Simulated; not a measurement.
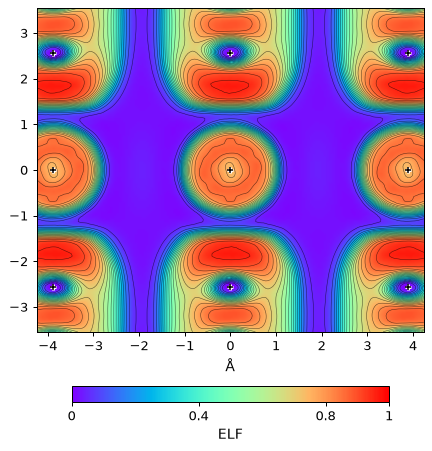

The electron localisation function on a plane through atoms (crosses mark nuclei in the plane).

All numbers below come from DFT r2SCAN, scalar-relativistic, plane waves, PAW.

Candidates:
A. CaC₂, a = 3.89 Å, b = 3.89 Å, c = 6.39 Å, α = 90.00°, β = 90.00°, γ = 90.00°. Space group I4/mmm; a cell that goes back to a database of computed crystals (as listed there, or changed since), not necessarily the ambient phase; not relaxed (largest force 0.6 eV/Å).
B. Ti₂Co, a = 7.27 Å, b = 7.27 Å, c = 7.27 Å, α = 90.00°, β = 90.00°, γ = 90.00°. Space group Fd-3m; changed on purpose from its base cell (volume × 1.06); computed pressure about −5 GPa in this cell; spin-polarised.

**Which candidate gave the map?**

Candidate A: CaC₂ on the (010) plane of the conventional cell, which holds Ca and C. Ca–C (2.57 Å): the ELF peaks at about 0.95 in the valence shell of C, 0.7 Å from its nucleus, and is about 0.20 at the midpoint: no shared electron pair shows on this line.

Cost: of two timed runs behind this (r2SCAN single point; inputs of 3 to 6 atoms), the shorter took 52 s of wall time and the longer 2.7 min, on one thread of Arm Neoverse V1. The hosts were shared, so the times are rough. The program was a development build.
